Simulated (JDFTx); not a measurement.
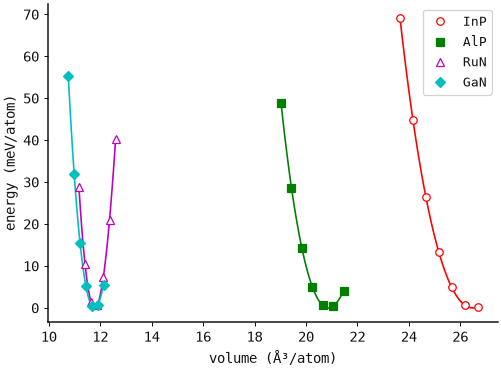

The figure shows the energy against volume, with one curve for each compound, for AlP, GaN, InP and RuN (all in space group F-43m (No. 216)).

Calculation (JDFTx 1.7.0 (patched build)): plane-wave DFT, no spin polarisation; energies at scaled volumes of the given cell, shape and fractions fixed, counted from the fit's minimum, third-order Birch-Murnaghan fit. Level: PBE.

occupations Fermi–Dirac; smearing width 0.05 eV; potentials PseudoDojo SR PBE 0.5 standard.

Settings that differ: InP: density cutoff 3810 eV, wave cutoff 952 eV, k mesh 8×8×8; AlP: density cutoff 2390 eV, wave cutoff 599 eV, k mesh 8×8×8; RuN: density cutoff 9140 eV, wave cutoff 1140 eV, k mesh 10×10×10; GaN: density cutoff 9140 eV, wave cutoff 1140 eV, k mesh 10×10×10.

The numbers behind the figure:

InP:
```json
{"volume (Å³/atom)": "23.66", "energy (meV/atom)": "69.13"}
{"volume (Å³/atom)": "24.16", "energy (meV/atom)": "44.88"}
{"volume (Å³/atom)": "24.66", "energy (meV/atom)": "26.47"}
{"volume (Å³/atom)": "25.17", "energy (meV/atom)": "13.33"}
{"volume (Å³/atom)": "25.67", "energy (meV/atom)": "4.89"}
{"volume (Å³/atom)": "26.17", "energy (meV/atom)": "0.68"}
{"volume (Å³/atom)": "26.68", "energy (meV/atom)": "0.27"}
```

AlP:
```json
{"volume (Å³/atom)": "19.03", "energy (meV/atom)": "48.86"}
{"volume (Å³/atom)": "19.44", "energy (meV/atom)": "28.69"}
{"volume (Å³/atom)": "19.84", "energy (meV/atom)": "14.28"}
{"volume (Å³/atom)": "20.25", "energy (meV/atom)": "5.09"}
{"volume (Å³/atom)": "20.65", "energy (meV/atom)": "0.61"}
{"volume (Å³/atom)": "21.06", "energy (meV/atom)": "0.41"}
{"volume (Å³/atom)": "21.46", "energy (meV/atom)": "4.08"}
```

RuN:
```json
{"volume (Å³/atom)": "11.17", "energy (meV/atom)": "28.79"}
{"volume (Å³/atom)": "11.41", "energy (meV/atom)": "10.38"}
{"volume (Å³/atom)": "11.65", "energy (meV/atom)": "1.35"}
{"volume (Å³/atom)": "11.89", "energy (meV/atom)": "0.68"}
{"volume (Å³/atom)": "12.12", "energy (meV/atom)": "7.49"}
{"volume (Å³/atom)": "12.36", "energy (meV/atom)": "20.96"}
{"volume (Å³/atom)": "12.60", "energy (meV/atom)": "40.40"}
```

GaN:
```json
{"volume (Å³/atom)": "10.76", "energy (meV/atom)": "55.42"}
{"volume (Å³/atom)": "10.99", "energy (meV/atom)": "32.03"}
{"volume (Å³/atom)": "11.21", "energy (meV/atom)": "15.52"}
{"volume (Å³/atom)": "11.44", "energy (meV/atom)": "5.21"}
{"volume (Å³/atom)": "11.67", "energy (meV/atom)": "0.47"}
{"volume (Å³/atom)": "11.90", "energy (meV/atom)": "0.74"}
{"volume (Å³/atom)": "12.13", "energy (meV/atom)": "5.52"}
```

Note: empty levels loose (InP, AlP); forces may be off by hundredths of eV/Å (InP, AlP).
